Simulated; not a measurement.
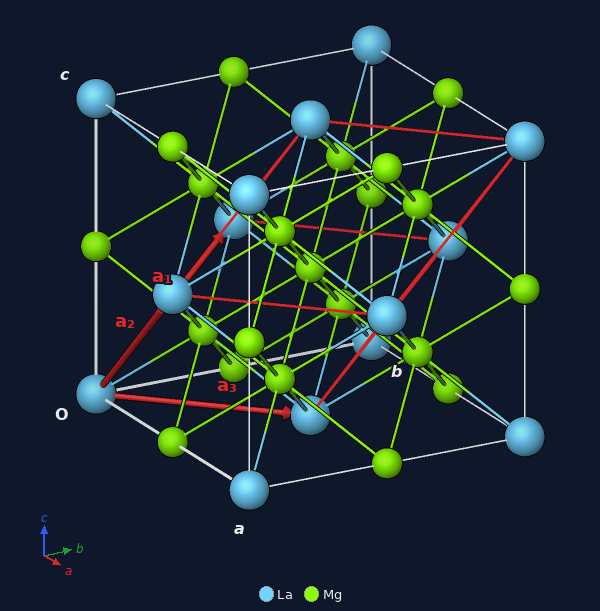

Crystal: LaMg₃, coordinates from a relaxation with DFT, PAW plane waves, r2scan. The conventional cell (thin) and a primitive cell (coloured, vectors a₁, a₂, a₃). The drawing is computed from the coordinates (standard cell, symmetry found to 0.002 Å).

a = 7.503 Å, b = 7.503 Å, c = 7.503 Å, α = 90.00°, β = 90.00°, γ = 90.00°.

> What is the centring, and how are the primitive vectors built?

F, face-centred cubic, with lattice points at (0, 0, 0), (1/2, 1/2, 0), (1/2, 0, 1/2), (0, 1/2, 1/2). a₁ = 1/2 b + 1/2 c; a₂ = 1/2 a + 1/2 c; a₃ = 1/2 a + 1/2 b.

> Give the primitive cell's size and content.

Edges 5.305, 5.305, 5.305 Å; angles 60.00°, 60.00°, 60.00°; volume 105.60 Å³, 1/4 of the conventional cell; 4 of its 16 atoms.

Cost: the run behind this (4 atoms in its input) took 30 s of wall time on 2 threads of Arm Neoverse V2, with a peak memory of 0.78 GiB. The host was shared with other jobs. The program was a development build.
